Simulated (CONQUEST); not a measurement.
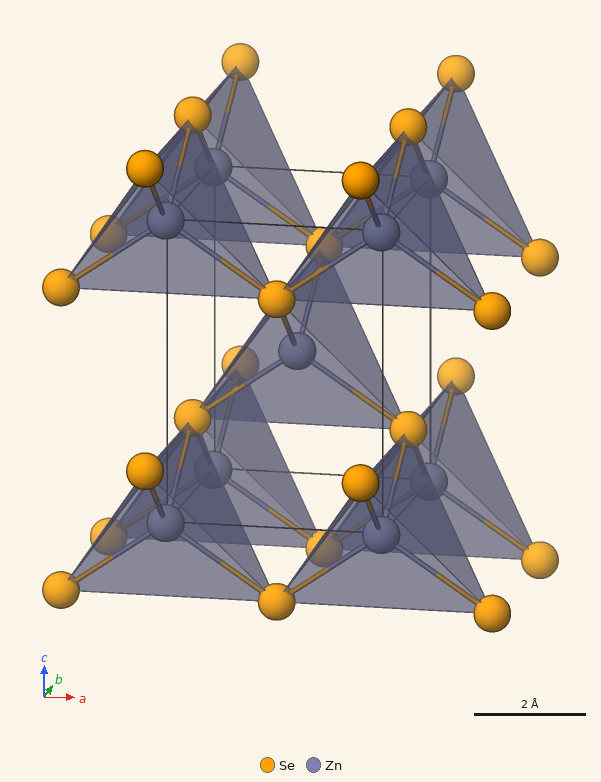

Fig. 1: The structure as given in the input (polyhedral view of the cell of the calculation, seen slightly off an axis; polyhedra are completed across the faces of the cell).

# ZnSe: geometry relaxation (part 1 of 2)

ZnSe (4 atoms in the cell), computed with Kohn-Sham DFT of a periodic cell, PW91, PseudoDojo NC PBE (CONQUEST 1.3).

The structure derives from an entry of the Crystallography Open Database. The run did not end well.

### The program's output
```
Simulation cell dimensions:     7.5733 a0 x     7.5733 a0 x    10.7102 a0

      Atomic coordinates (a0)
         Atom         X         Y         Z  Species
            1    0.0454    3.8380    2.7149        1
            2    3.8320    0.0514    8.0700        1
            3    3.7246    3.8134    5.2914        2
            4    7.5112    0.0268   10.6465        2

         Monkhorst-Pack mesh:   4 x   4 x   3 gamma-centred
        This calculation includes non-local pseudopotentials,
         with a maximum core radius of      6.36632333

    Job title: ZnSe
    Job to be run: SQNM atomic relaxation

    Ground state search:
      Support functions represented with PAO basis
      1:1 PAO to SF mapping
      Non-spin-polarised electrons
      Solving for the K matrix using diagonalisation
      Using order  1 Methfessel-Paxton smearing

    Integration grid size:     36 x   36 x   60

    Integration grid spacing:  0.210 a0 x 0.210 a0 x 0.179 a0

    Number of species:  2
    --------------------------------------------------------
    |   #  mass (au)  Charge (e)  SF Rad (a0)  NSF  Label  |
    --------------------------------------------------------
    |   1     78.960      16.000        6.732   14  Se     |
    |   2     65.390      20.000        6.521   13  Zn     |
    --------------------------------------------------------
          SCF tolerance:                 0.00000100
          SCF iterations:               100

    LibXC version:  6. 2. 2
    Using the GGA functional Perdew & Wang 91
    Using the GGA functional Perdew & Wang 91

           radial cut-off to be used is taken to be max PAO cut-off radius for this species:    6.366323

           greatest ang. mom. for making density from PAOs:  2

           radial cut-off to be used is taken to be max PAO cut-off radius for this species:    6.252882

           greatest ang. mom. for making density from PAOs:  2
    Minimum blocs/proc is     1215. Maximum blocs/proc is     1215
    set_atom_dens: In set_atomic_density, electrons :      72.000000000000
 matrix_size & matrix_size_padH =           54          54

    Screened ion int: energy:    -545.151348872560 Ha

    sqnm: starting SQNM atomic relaxation
    sqnm: Tolerance:   0.0005 Ha/a0 Maximum steps:   30
      PulayMixSC: Starting Pulay mixing, A_up =  0.500 A_dn =  0.500
      PulayMixSC: Spin non-polarised calculation.
          Harris-Foulkes Energy            :      -660.950162222763083 Ha
          Free Energy (E-TS)               :      -660.950110669093419 Ha
      PulayMixSC: Pulay iteration     1 residual:              0.21582E+01
          Harris-Foulkes Energy            :      -660.917803635853261 Ha
          Free Energy (E-TS)               :      -660.917762079377667 Ha
      PulayMixSC: Pulay iteration     2 residual:              0.97338E-02
          Harris-Foulkes Energy            :      -660.916687088811500 Ha
          Free Energy (E-TS)               :      -660.916646524620091 Ha
      PulayMixSC: Pulay iteration     3 residual:              0.40686E-02
          Harris-Foulkes Energy            :      -660.916592450029611 Ha
          Free Energy (E-TS)               :      -660.916552464957022 Ha
      PulayMixSC: Pulay iteration     4 residual:              0.45670E-03
          Harris-Foulkes Energy            :      -660.916587220625729 Ha
          Free Energy (E-TS)               :      -660.916547228738295 Ha
      PulayMixSC: Pulay iteration     5 residual:              0.35671E-04
          Harris-Foulkes Energy            :      -660.916587741481180 Ha
          Free Energy (E-TS)               :      -660.916547725331498 Ha
      PulayMixSC: Pulay iteration     6 residual:              0.36524E-05
          Harris-Foulkes Energy            :      -660.916587494640225 Ha
          Free Energy (E-TS)               :      -660.916547484753664 Ha
      PulayMixSC: Pulay iteration     7 residual:              0.76412E-06
      PulayMixSC: Reached SCF tolerance of  0.76412E-06 after      7 iterations
      | Number of electrons      =        72.000042
      | GS Energy with kT -> 0   =      -660.916560821382518 Ha
      | Free Energy as E-TS      =      -660.916547484753664 Ha
      |* Harris-Foulkes energy   =      -660.916587494640225 Ha
      |* DFT total energy        =      -660.916587494626924 Ha

      force: Forces on atoms (Ha/a0)
      force:  Atom   X              Y              Z
      force:     1  -0.0105215023  -0.0026594698  -0.0078074779
      force:     2  -0.0105215023  -0.0026594698  -0.0078074779
      force:     3   0.0134947971  -0.0014451679   0.0087610074
      force:     4   0.0134947971  -0.0014451679   0.0087610074

      force: Maximum force :        0.01349480(Ha/a0) on atom         3 in x direction
      force: Force Residual:        0.01482708 Ha/a0
      force: Total stress:         -7.15148973     0.02970849    -1.76414141 GPa
                             0.02970849    -3.62061030     0.33049666
                            -1.76414141     0.33049666    -4.98145559
      force: Average pressure:      5.25118521 GPa

      get_E_and_F: Change in energy during last step of electronic optimisation:  0.24684E-06

    GeomOpt - Iter:    0 MaxF:   0.01349480 Ha/a0 E:    -660.91658749 Ha dE:     0.00000000 Ha

      back_lm: Initial energy is      -660.916587 Ha
      PulayMixSC: Starting Pulay mixing, A_up =  0.500 A_dn =  0.500
      PulayMixSC: Spin non-polarised calculation.
          Harris-Foulkes Energy            :      -660.917397513613537 Ha
          Free Energy (E-TS)               :      -660.917353519599601 Ha
      PulayMixSC: Pulay iteration     1 residual:              0.19844E-01
          Harris-Foulkes Energy            :      -660.917395496479003 Ha
          Free Energy (E-TS)               :      -660.917351117362387 Ha
      PulayMixSC: Pulay iteration     2 residual:              0.11768E-03
          Harris-Foulkes Energy            :      -660.917395335891456 Ha
          Free Energy (E-TS)               :      -660.917350709770858 Ha
      PulayMixSC: Pulay iteration     3 residual:              0.21548E-04
          Harris-Foulkes Energy            :      -660.917395326813562 Ha
          Free Energy (E-TS)               :      -660.917350673276928 Ha
[... 64 further cycles ...]
      PulayMixSC: Pulay iteration     1 residual:              0.49727E-04
          Harris-Foulkes Energy            :      -660.919080139328685 Ha
          Free Energy (E-TS)               :      -660.919030067487142 Ha
      PulayMixSC: Pulay iteration     2 residual:              0.31412E-06
      PulayMixSC: Reached SCF tolerance of  0.31412E-06 after      2 iterations
      | Number of electrons      =        72.000021
      | GS Energy with kT -> 0   =      -660.919046758100990 Ha
      | Free Energy as E-TS      =      -660.919030067487142 Ha
      |* Harris-Foulkes energy   =      -660.919080139328685 Ha
      |* DFT total energy        =      -660.919080139312882 Ha
      get_E_and_F: Change in energy during last step of electronic optimisation: -0.25169E-06

WARNING: Electronic structure dE is similar to atom movement dE; increase tolerance     -0.000000251685      0.000000363704

      PulayMixSC: Starting Pulay mixing, A_up =  0.500 A_dn =  0.500
      PulayMixSC: Spin non-polarised calculation.
          Harris-Foulkes Energy            :      -660.919079887642283 Ha
          Free Energy (E-TS)               :      -660.919029820970081 Ha
      PulayMixSC: Pulay iteration     1 residual:              0.49727E-04
          Harris-Foulkes Energy            :      -660.919080139327775 Ha
          Free Energy (E-TS)               :      -660.919030067486233 Ha
      PulayMixSC: Pulay iteration     2 residual:              0.31412E-06
      PulayMixSC: Reached SCF tolerance of  0.31412E-06 after      2 iterations
      | Number of electrons      =        72.000021
      | GS Energy with kT -> 0   =      -660.919046758100080 Ha
      | Free Energy as E-TS      =      -660.919030067486233 Ha
      |* Harris-Foulkes energy   =      -660.919080139327775 Ha
      |* DFT total energy        =      -660.919080139312996 Ha
      get_E_and_F: Change in energy during last step of electronic optimisation: -0.25169E-06

WARNING: Electronic structure dE is similar to atom movement dE; increase tolerance     -0.000000251685      0.000000363705

      PulayMixSC: Starting Pulay mixing, A_up =  0.500 A_dn =  0.500
      PulayMixSC: Spin non-polarised calculation.
          Harris-Foulkes Energy            :      -660.919079887642511 Ha
          Free Energy (E-TS)               :      -660.919029820970309 Ha
      PulayMixSC: Pulay iteration     1 residual:              0.49727E-04
          Harris-Foulkes Energy            :      -660.919080139328003 Ha
          Free Energy (E-TS)               :      -660.919030067486460 Ha
      PulayMixSC: Pulay iteration     2 residual:              0.31412E-06
      PulayMixSC: Reached SCF tolerance of  0.31412E-06 after      2 iterations
      | Number of electrons      =        72.000021
      | GS Energy with kT -> 0   =      -660.919046758100308 Ha
      | Free Energy as E-TS      =      -660.919030067486460 Ha
      |* Harris-Foulkes energy   =      -660.919080139328003 Ha
      |* DFT total energy        =      -660.919080139311177 Ha
      get_E_and_F: Change in energy during last step of electronic optimisation: -0.25169E-06

WARNING: Electronic structure dE is similar to atom movement dE; increase tolerance     -0.000000251685      0.000000363704

      PulayMixSC: Starting Pulay mixing, A_up =  0.500 A_dn =  0.500
      PulayMixSC: Spin non-polarised calculation.
          Harris-Foulkes Energy            :      -660.919079887643306 Ha
          Free Energy (E-TS)               :      -660.919029820971105 Ha
      PulayMixSC: Pulay iteration     1 residual:              0.49727E-04
          Harris-Foulkes Energy            :      -660.919080139328798 Ha
          Free Energy (E-TS)               :      -660.919030067487256 Ha
      PulayMixSC: Pulay iteration     2 residual:              0.31412E-06
      PulayMixSC: Reached SCF tolerance of  0.31412E-06 after      2 iterations
      | Number of electrons      =        72.000021
      | GS Energy with kT -> 0   =      -660.919046758101103 Ha
      | Free Energy as E-TS      =      -660.919030067487256 Ha
      |* Harris-Foulkes energy   =      -660.919080139328798 Ha
      |* DFT total energy        =      -660.919080139311745 Ha
      get_E_and_F: Change in energy during last step of electronic optimisation: -0.25169E-06

WARNING: Electronic structure dE is similar to atom movement dE; increase tolerance     -0.000000251685      0.000000363704

      PulayMixSC: Starting Pulay mixing, A_up =  0.500 A_dn =  0.500
      PulayMixSC: Spin non-polarised calculation.
          Harris-Foulkes Energy            :      -660.919079887642852 Ha
          Free Energy (E-TS)               :      -660.919029820970650 Ha
      PulayMixSC: Pulay iteration     1 residual:              0.49727E-04
          Harris-Foulkes Energy            :      -660.919080139328457 Ha
          Free Energy (E-TS)               :      -660.919030067486915 Ha
      PulayMixSC: Pulay iteration     2 residual:              0.31412E-06
      PulayMixSC: Reached SCF tolerance of  0.31412E-06 after      2 iterations
      | Number of electrons      =        72.000021
      | GS Energy with kT -> 0   =      -660.919046758100762 Ha
      | Free Energy as E-TS      =      -660.919030067486915 Ha
      |* Harris-Foulkes energy   =      -660.919080139328457 Ha
      |* DFT total energy        =      -660.919080139311859 Ha
      get_E_and_F: Change in energy during last step of electronic optimisation: -0.25169E-06

WARNING: Electronic structure dE is similar to atom movement dE; increase tolerance     -0.000000251686      0.000000363704

  Error in process    1
  Failed to reduce energy in backtrack_linemin.  Final step size:       0.000000000050

MPI_ABORT
```

### File coords.dat
```
    7.5732633803     0.0000000000     0.0000000000
    0.0000000000     7.5732633803     0.0000000000
    0.0000000000     0.0000000000    10.7102117839
4
  0.0059945000   0.5067805000   0.2534825000 1 T T T
  0.5059945000   0.0067805000   0.7534825000 1 T T T
  0.4918030000   0.5035410000   0.4940490000 2 T T T
  0.9918030000   0.0035410000   0.9940490000 2 T T T
```

### File coord_next.dat
```
      7.57326338030000024      0.00000000000000000      0.00000000000000000
      0.00000000000000000      7.57326338030000024      0.00000000000000000
      0.00000000000000000      0.00000000000000000     10.71021178390000017
       4
      0.99989302682436210      0.49970160891096571      0.24877689820256296     1  T  T  T
      0.49989302682172104      0.99970160891353621      0.74877689820270399     1  T  T  T
      0.49990373645544040      0.49974225855471816      0.49893291963270819     2  T  T  T
      0.99990373645358488      0.99974225855303156      0.99893291963282649     2  T  T  T
```

Launch command: `Conquest`.
